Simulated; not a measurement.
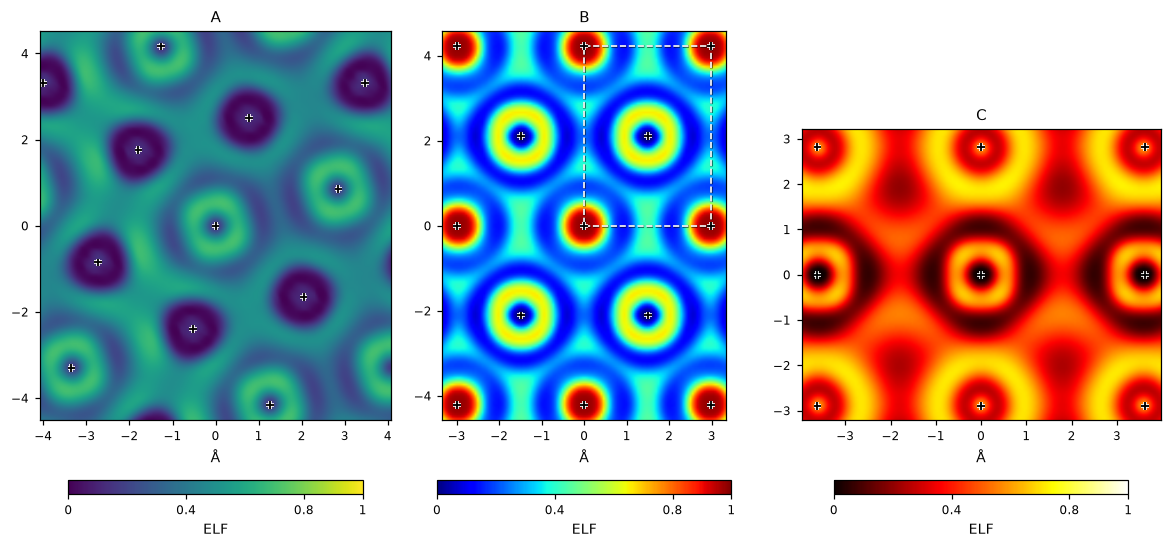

The ELF of 3 systems, each on a plane through atoms (crosses mark nuclei in the plane).

All numbers below come from Kohn-Sham DFT of a periodic cell, PBEsol, built-in PAW.

System 1: Al3Ru2, the (11̄0) plane of the conventional cell. Space group P1; a structure from a database of computed crystals, not necessarily the ambient phase; changed on purpose from its base cell (atoms moved at random by about 0.05 A); not relaxed (largest force 0.9 eV/Å).

```
Ru Al
1.0
     0.00000    3.07780    0.00000
    -3.07780    0.00000    0.00000
     1.53890   -1.53890    7.14310
Ru Al
2 3
Direct
  0.38483 0.40746 0.79012
  0.60474 0.59917 0.20682
  0.19590 0.18655 0.38877
  0.81398 0.82422 0.62208
  0.98896 0.00681 0.99615
```

System 2: TiSi, the (101) plane of the conventional cell. Space group Amm2; a cell that goes back to a database of computed crystals (as listed there, or changed since), not necessarily the ambient phase; computed pressure about −4 GPa in this cell.

```
Ti Si
1.0
     3.79895    0.00000    0.00000
     0.00000    3.61339    0.00000
     0.00000    0.00000    4.27896
Ti Si
2 2
Direct
  0.00000 0.00000 0.04484
  0.00000 0.50000 0.54484
  0.50000 0.50000 0.05666
  0.50000 0.00000 0.55666
```

System 3: TiCo, the (110) plane of the conventional cell. Space group Pm-3m; a cell that goes back to a database of computed crystals (as listed there, or changed since), not necessarily the ambient phase; computed pressure about −9 GPa in this cell.

```
CELL_PARAMETERS angstrom
2.98611 0.00000 0.00000
0.00000 2.98611 0.00000
0.00000 0.00000 2.98611
ATOMIC_POSITIONS crystal
Co 0.50000 0.50000 0.50000
Ti 0.00000 0.00000 0.00000
```

Q: Which map belongs to which system?

A: Panel A is system 1, Al3Ru2: the plane holds Ru and Al. Al–Ru (2.46 Å): the ELF is about 0.40 at the midpoint. Panel B is system 3, TiCo: the plane holds Co and Ti. Ti–Co (2.59 Å): the ELF is about 0.25 at the midpoint; no localised pair shows between them. Panel C is system 2, TiSi: the plane holds Ti and Si. Ti–Si (2.82 Å): the ELF peaks at about 0.70 in the valence shell of Si, 1.0 Å from its nucleus, and is about 0.35 at the midpoint.

Run times: 3 timed runs behind this (PBEsol single point; inputs of 2 to 5 atoms) needed 1 s to 2.1 min of wall time each, on 1 to 2 threads of Arm Neoverse V2 or Intel Xeon at 2.3 GHz. Launch command of the longest: `dft run input.yaml --threads 1 --pin off --max-ram 3584MiB --backend cpu --events-out ev --progress --plain --runs-dir out`. The hosts were shared, and the program was a development build.
